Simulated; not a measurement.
## Band-structure calculation, with input and output: SiC

The run: band-structure calculation of SiC (R3m, 14 atoms in the cell). Method and program: DFT with PBE, PAW plane waves, no spin polarisation.

The structure derives from an entry of the Crystallography Open Database.

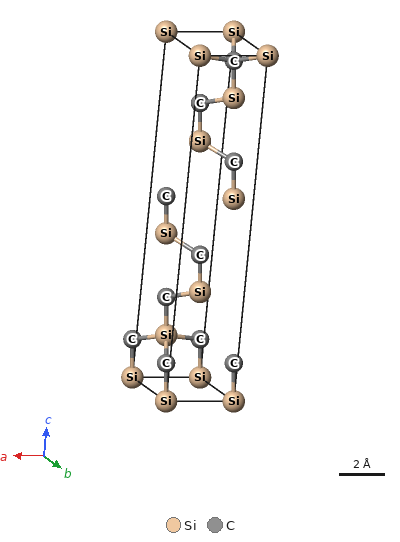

**Figure 1.** The input geometry (ball-and-stick view of the cell of the calculation, seen at an oblique angle).

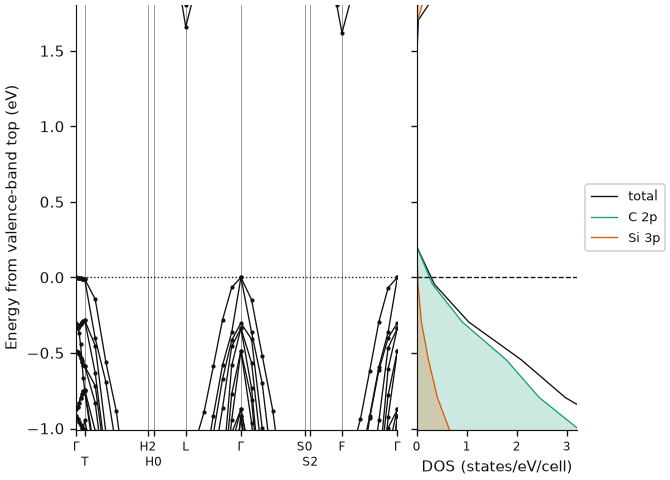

**Figure 2.** Band structure along Γ–T–H2–H0–L–Γ–S0–S2–F–Γ and density of states (projected on Löwdin-orthogonalised atomic shells), with energies from the valence-band top. There is a gap of 1.62 eV on this path, indirect, from Γ to F.

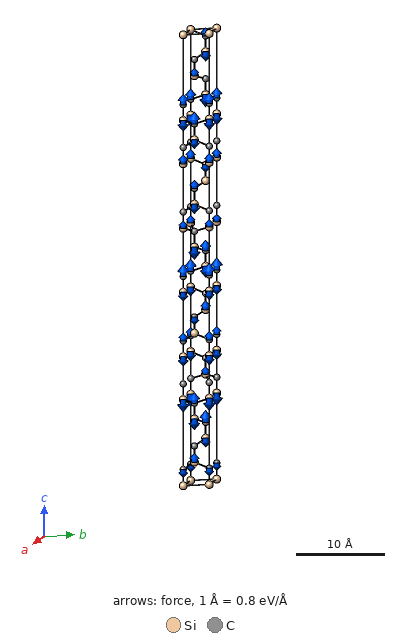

**Figure 3.** Forces on the atoms as blue arrows (ball-and-stick view of the cell 3 times as large as that of the calculation, set on its symmetry axes, seen slightly off an axis); the smallest are left out. The largest act on Si2 (1.21 eV/Å); C11 (1.18 eV/Å); Si7 (1.07 eV/Å); C14 (1.03 eV/Å), among others. Atoms are counted from 1 in the order of the input and aren't labelled in the picture. The geometry is not a stationary point of this energy.

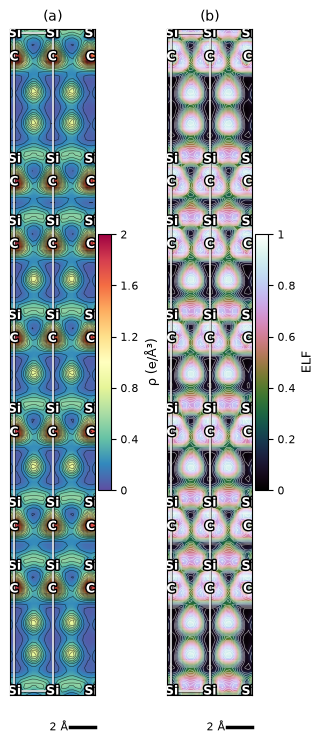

**Figure 4.** (a) valence electron density; (b) electron localisation function on the (100) plane of the conventional cell. The plane passes through Si and C nuclei. Si–C (1.90 Å): ρ at the midpoint is about 0.87 e/Å³; the ELF peaks at about 0.95 between the atoms (localised, shared-pair bonding). Away from the nuclei the density in this plane falls to 0.04 e/Å³ at its lowest. The fields are those of the smooth PAW valence density.

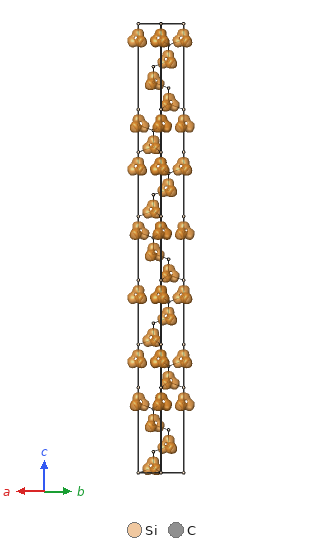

**Figure 5.** Isosurface of the ELF at 0.7 (orange), seen along [110]. Core shells and regions of very low density are left out. Sticks mark near contacts. The outline is the cell set on symmetry axes.

The input and output of the run follow.

Input file:
```yaml
crystal:
  lattice:
    - [3.068097, 0.0, 0.0]
    - [-1.534049, 2.657054, 0.0]
    - [-1.534049, 0.885685, 17.565261]
  atoms:
    - { symbol: Si, position: [0.0, 0.0, 0.0] }
    - { symbol: Si, position: [0.191, 0.809, 0.573] }
    - { symbol: Si, position: [0.286, 0.714, 0.858] }
    - { symbol: Si, position: [0.429, 0.571, 0.287] }
    - { symbol: Si, position: [0.571, 0.429, 0.713] }
    - { symbol: Si, position: [0.714, 0.286, 0.142] }
    - { symbol: Si, position: [0.81, 0.19, 0.43] }
    - { symbol: C, position: [0.036, 0.964, 0.108] }
    - { symbol: C, position: [0.226, 0.774, 0.678] }
    - { symbol: C, position: [0.321, 0.679, 0.963] }
    - { symbol: C, position: [0.464, 0.536, 0.392] }
    - { symbol: C, position: [0.607, 0.393, 0.821] }
    - { symbol: C, position: [0.75, 0.25, 0.25] }
    - { symbol: C, position: [0.845, 0.155, 0.535] }
  symmetry: { tolerance: 0.0003 }
kpoints:
  mp_grid: { grid: [7, 7, 7], shift: [0, 0, 0] }
  band_path:
    path:
      - [0.0, 0.0, 0.0]
      - [0.0, 0.0, -0.5]
      - [-0.33163838, -0.33163838, -0.5]
      - [-0.33163838, -0.33672324, -0.16836162]
      - [-0.5, 0.0, 0.0]
      - [0.0, 0.0, 0.0]
      - [-0.33418081, -0.33418081, 0.0]
      - [-0.33163838, -0.33418081, -0.33418081]
      - [0.0, -0.5, -0.5]
      - [0.0, 0.0, 0.0]
    npoints: 6
magnetization:
  spin_polarized: false
scf:
  occupations: { method: fermi_dirac }
  lower_state_search: "off"
  max_iter: 200
hamiltonian:
  pseudopotentials: { kind: paw }
  xc: pbe
basis:
  ecutwfc: 420
  fft_grid_basis: typed
output:
  forces: true
  stress: true
  eigenvalues: true
  populations: true
  elf: true
  write_potential: true
  volumetric_format: npy
  dos:
    e_range: [-12, 8]
    de: 0.05
    projected: { site_lists: { C: [C], Si: [Si] } }
  write_density: true
checkpoint:
  read: saved_state
```

Launch command:
```bash
dft run input.yaml --threads 1 --pin off --max-ram 2560MiB --backend cpu --events-out ev --progress --plain --runs-dir out
```

Log:
```
Warning: crystal.lattice misses the space group found at crystal.symmetry.tolerance 3.0e-4 in a digit that the deck types, which is why this is a warning: making the lattice exact moves one of its numbers by a whole unit of that number's last typed decimal, or more. The operation that it misses by the most changes a squared length by the fraction 2.83e-6. The run uses the lattice that is a stretch of the typed one, with no rotation, onto the one that keeps every operation to a double's rounding (on a very oblique basis the stretch itself rounds by more); the deck's lattice vector that moved farthest moved by 2.36e-6 Å. To run the lattice as typed, set crystal.symmetry.tolerance under 3.78e-7, the least fraction by which an operation that the lattice misses changes a squared length (the same key also sets how far an atom may lie from its image, so lowering it can lose operations that the atoms keep only within it), or set crystal.symmetry.detect: false (a key that needs symmetry detection or time reversal refuses this as the deck is read). crystal.lattice made exact, in Å and degrees: [[3.0680993421522795, 2.8867513469255086e-7, 2.911143838384729e-8], [-1.5340499210761396, 2.6570518273006307, -3.9766949874602905e-8], [-1.5340499210761955, 0.8856840128750938, 17.56526097704054]]. Pasted over the deck's crystal.lattice, beside positions in fractional coordinates, it runs the same cell (given as lengths and angles, that cell in the form's own orientation, a rigid turn of the misfit's size from the one run here, for which a checkpoint.post_process_only pass over this run's state can be refused: where this run relaxes nothing, give such a pass this deck's own crystal.lattice, as typed; behind a relaxation, as crystal.lattice, the state's own cell, identity.cell in its checkpoint.json), and a matrix so pasted ends this notice, except on a very skew basis of the lattice, where the rounding of the pasted numbers themselves can read as a misfit: the cell is then moved again, and that move is told again. The lattice as run is in this notice's lattice.as_run_ang field (Run.prep()["deck_notices"] in Python, the deck_notice line of an events file, deck_notices of dft run --dry-run=json, or deck_notices in record.json in the deck's checkpoint.write directory).
Warning: checkpoint.read: basis.xc_grid differs: saved 1, current 2 (points along each axis for each point of the dense box; where the key is left out runs that use forces, runs that use the stress, dielectric runs by a finite field, finite-displacement phonons, runs of phonons.displacement_patterns under a GGA or a meta-GGA, phonons by method: dfpt, dielectric runs by the response, runs on support functions, runs on PAW files under a meta-GGA or a hybrid on one, runs at kind: all_electron or under a hybrid on a GGA, runs under a text's formulas of a gradient, and runs on PAW files that evaluate rPW86 or Becke's exchange or LYP's correlation can take a finer level, which can go by the root key accuracy; a number is taken as typed: the saved number, typed, holds this deck to the state's level, where the deck is accepted there); the SCF iterates at this deck's level from the saved density; a trajectory continued from that state goes on on another energy surface; basis.xc_grid: 1, typed and accepted, keeps it on the saved one
Engine: dft, x86_64-unknown-linux-gnu
Pseudopotentials: kind: paw
Pseudopotential: Si, paw, valence charge 4, recommended cutoff 420 eV (normal), Si.paw
Pseudopotential: C, paw, valence charge 4, recommended cutoff 420 eV (normal), C.paw
Functional definition: PBE
  parameter kappa = 0.804
  parameter beta = 0.06672455060314922
  exchange = pbe_x(kappa = kappa, mu = beta*pi^2/3)
  correlation = pbe_c(beta = beta)
Crystal: 14 atoms, lattice volume = 143.194 Å³
Basis set: ecut = 420 eV, 2783 PW (Γ), exchange–correlation on 48×48×240 points (8 copies of the dense FFT grid, shifted against one another)
Bands: 42, of which v1, the nominal top of the filled ones, is band 28 counted from 1 (27 counted from 0)
Symmetry: 6 space group operations
Space group: R3m (ITA 160), of the structure as read, at distance tolerance 1.6e-3 Å
k-points: 44 of 343 (time reversal used)
Non-local potential: Si, projectors of the file, l = 0: 2, l = 1: 2, l = 2: 2
Non-local potential: C, projectors of the file, l = 0: 2, l = 1: 2, l = 2: 1
PAW form: soft (Blöchl's): semilocal exchange-correlation on the pseudo side does not see the compensation charge
PAW one-centre angular grid: Si, 110 points (default); XC on 64 Gauss nodes
PAW one-centre angular grid: C, 110 points (default); XC on 64 Gauss nodes
Initial density: read from a saved state, or passed on in memory by an earlier SCF of this step, an earlier step, the calling program or the single point that the run made first
Initial wavefunctions: pseudopotential atomic-orbital guess
Functional: x = pbe(κ = 0.804, μ = 0.2195149727645171), c = pbe(β = 0.06672455060314922)
iter 1 solved again at ethr=1.57e-7 eV; its pass at ethr=3.10e-3 eV (dr2=8.82e-5 eV) is discarded
SCF iter   1: F=—  HF=-6209.954957 eV  |F-HF|=—  |Δ(HF+E_count)|=         —  Δρ=4.32e-4  dr2=2.53e-5  ethr=1.57e-7  ⟨swp⟩=3.1  Hψ=14534  notcnv=0
preconditioner: auto → none  [insulator: Δε(μ)=1.779 eV  Ē_g=12.035 eV  σ=0.100 eV  W_gap=1.00  n_scr=12 (ndim 8)  ℏωp=23.2 eV  f_vac=0.000  D(μ)=0.00/eV (n_scr^D=0)  ε∞_Penn≈4.7]
SCF iter   2: F=—  HF=-6209.955280 eV  |F-HF|=—  |Δ(HF+E_count)|=   3.22e-4  Δρ=2.14e-4  dr2=4.23e-6  ethr=4.51e-8  ⟨swp⟩=2.7  Hψ=3061  notcnv=0
SCF iter   3: F=—  HF=-6209.955383 eV  |F-HF|=—  |Δ(HF+E_count)|=   1.03e-4  Δρ=3.71e-5  dr2=3.59e-7  ethr=7.55e-9  ⟨swp⟩=2.8  Hψ=3253  notcnv=0
iter 4 did not close the SCF: its close was put off for the readings that it lacked (scf_convergence_deferred on its scf_iter line)
SCF iter   4: F=-6209.955386 eV  HF=-6209.955386 eV  |F-HF|=6.74e-8  |Δ(HF+E_count)|=   2.99e-6  Δρ=6.32e-6  dr2=2.61e-8  ethr=6.40e-10  ⟨swp⟩=2.0  Hψ=2688  notcnv=0
iter 5 did not close the SCF: its close was put off for the readings that it lacked (scf_convergence_deferred on its scf_iter line)
SCF iter   5: F=-6209.955386 eV  HF=-6209.955386 eV  |F-HF|=3.45e-9  |Δ(HF+E_count)|=   7.71e-8  Δρ=1.45e-6  dr2=1.27e-9  ethr=4.67e-11  ⟨swp⟩=2.0  Hψ=2607  notcnv=0
SCF iter   6: F=-6209.955386 eV  HF=-6209.955386 eV  |F-HF|=5.09e-11  |Δ(HF+E_count)|=   3.88e-9  Δρ=2.87e-7  dr2=1.04e-10  ethr=2.28e-12  ⟨swp⟩=6.9  Hψ=9944  notcnv=0
SCF 1 converged in 6 iterations: F = -6209.955386 eV  dr2 = 1.04e-10
  greatest PAW one-centre occupation: 0.649 electrons in one spin orbital (limit 2), on the C atom at site 8 (counted from 0), in its partial waves of l = 0
NSCF: frozen V_eff on 55 k-points
SCF converged after 6 iterations
Free energy (F): -6209.955386 eV
Harris-Foulkes:  -6209.955386 eV  (|F-HF|=5.09e-11)
Internal energy: -6209.955340 eV  (E = F + TS)
E sigma→0 (E₀):  -6209.955363 eV
Entropy (-TS):   -0.000047 eV (-0.003 meV/atom)
Fermi energy:    10.708330 eV
--- Per-component energies (eV) ---
  E_band       = 207.254633
  E_kinetic    = 954.577302
  E_local      = -728.005789  (includes V_loc(G=0)·N_el)
  E_nonlocal   = 363.992431
  E_hartree    = 224.566022
  E_xc         = -740.028262
  E_vxc        = -767.550078  (∫ρ·V_xc dr)
  E_paw        = -4285.013694  (= ΣΔE_a)
  E_vpaw       = -64.891414  (= ΣTr[D̂ρ^β])
  E_aug_tail   = 0.000101  (compensation charges beyond the density's cutoff)
  E_ewald      = -2000.043451
  E_smearing   = -0.000047  (= −TS)
  E_closure    = -0.000000  (closes the sum)
  Σ components = -6209.955386   (vs F -6209.955386, Δ=0.00e0)
--- Forces (eV/Å), atoms counted from 1 ---
  atom   1  Si     0.00000000    -0.00000000    -0.00715903
  atom   2  Si     0.00000001    -0.00000001    -1.21082732
  atom   3  Si     0.00000001    -0.00000001    -0.92922281
  atom   4  Si     0.00000001    -0.00000001    -0.87604039
  atom   5  Si    -0.00000001     0.00000001     0.72805445
  atom   6  Si    -0.00000001     0.00000001     0.87942099
  atom   7  Si     0.00000001    -0.00000001    -1.06619568
  atom   8  C      0.00000001    -0.00000001    -0.76933215
  atom   9  C     -0.00000000     0.00000000     0.20846176
  atom  10  C     -0.00000001     0.00000001     0.80262477
  atom  11  C     -0.00000001     0.00000001     1.18052884
  atom  12  C     -0.00000000     0.00000000     0.09604440
  atom  13  C      0.00000000    -0.00000000    -0.06444097
  atom  14  C     -0.00000001     0.00000001     1.02808003
  max |Σ_I F_I| component: 3.11e-6 eV/Å
--- Stress (GPa, compression-positive) ---
        5.333160      -0.000000      -0.000000
       -0.000000       5.333160       0.000000
       -0.000000       0.000000       7.377874
  P = ⅓ Tr σ = 6.0147 GPa (60.147 kbar)
--- Band table (eV; the first three rows and the last of 44) ---
  k-point 0: bands = ["-5.9306", "-5.5653", "-5.3743", "-4.3740", "-4.2423", "-2.7593", "-2.5671", "1.4652", "1.6418", "4.3812", "4.4803", "7.6229", "7.7807", "8.4143", "8.4143", "8.6231", "8.6231", "8.9329", "8.9329", "8.9790", "8.9790", "9.3679", "9.3679", "9.5167", "9.5167", "9.5515", "9.8531", "9.8531", "14.8517", "15.1660", "15.4413", "15.6450", "16.0658", "16.1359", "16.5634", "16.6163", "16.6163", "16.9147", "16.9147", "17.1547", "17.1653", "17.1653"]
  k-point 1: bands = ["-5.9253", "-5.6052", "-5.3165", "-4.5227", "-4.0822", "-2.9057", "-2.4479", "1.2670", "1.8937", "3.9649", "4.9042", "7.2542", "8.1252", "8.4138", "8.4138", "8.6260", "8.6260", "8.9032", "8.9032", "9.0139", "9.0139", "9.3489", "9.3489", "9.5052", "9.5296", "9.5296", "9.8514", "9.8514", "14.8513", "15.1727", "15.4168", "15.6783", "16.0565", "16.1484", "16.5654", "16.6166", "16.6166", "16.9186", "16.9186", "17.1386", "17.1489", "17.1489"]
  k-point 2: bands = ["-5.9115", "-5.6672", "-5.1996", "-4.7085", "-3.8631", "-3.1294", "-2.3093", "1.0717", "2.2545", "3.5143", "5.3778", "6.8009", "8.4129", "8.4129", "8.5028", "8.6330", "8.6330", "8.8679", "8.8679", "9.0643", "9.0643", "9.3083", "9.3083", "9.3714", "9.5529", "9.5529", "9.8476", "9.8476", "14.8505", "15.1910", "15.3700", "15.7519", "16.0070", "16.2066", "16.5585", "16.6172", "16.6172", "16.9294", "16.9294", "17.0866", "17.1172", "17.1172"]
  k-point 43: bands = ["-2.1689", "-1.9589", "-1.5937", "-1.4649", "-1.0030", "-0.9090", "-0.6245", "2.0452", "2.2033", "2.2292", "2.3875", "2.6685", "2.9751", "3.1343", "3.8295", "4.1499", "4.4328", "4.8272", "5.0025", "5.2482", "5.4088", "5.6778", "6.4696", "6.8074", "7.1406", "7.3365", "7.5802", "7.7685", "13.0653", "13.5602", "13.7517", "13.9395", "14.2714", "15.4709", "16.0068", "16.7347", "16.8547", "17.8573", "18.1424", "18.3077", "18.4043", "18.6604"]
--- Löwdin populations: 14 sites ---
  site symbol       q [e]
     0     Si      2.9479
     1     Si      2.9429
     2     Si      2.9265
     3     Si      2.9346
     4     Si      2.9257
     5     Si      2.9277
     6     Si      2.9258
     7      C      4.9866
     8      C      4.9975
     9      C      4.9863
    10      C      4.9976
    11      C      4.9902
    12      C      4.9808
    13      C      4.9842
  spilling = 0.009745 (of n_electrons = 56.000000)
```

Results in brief:

```tsv
quantity	value
outcome	converged
space group (tolerance 0.01 Å)	R3m (160)
electrons treated	56
free energy	−6209.9554 eV
Fermi energy	10.708 eV
pressure	6.01 GPa
electronic character	gap of 1.62 eV
largest force (length of the vector)	1.211 eV/Å
hardware	1 thread of an x86-64 CPU, shared host
wall time	22 s
peak memory	0.59 GiB
```

Remarks:

Warnings of the run: the structure was made exactly symmetric. The cell is under a pressure of 6.0 GPa at this level, so it is not at its volume of zero pressure.
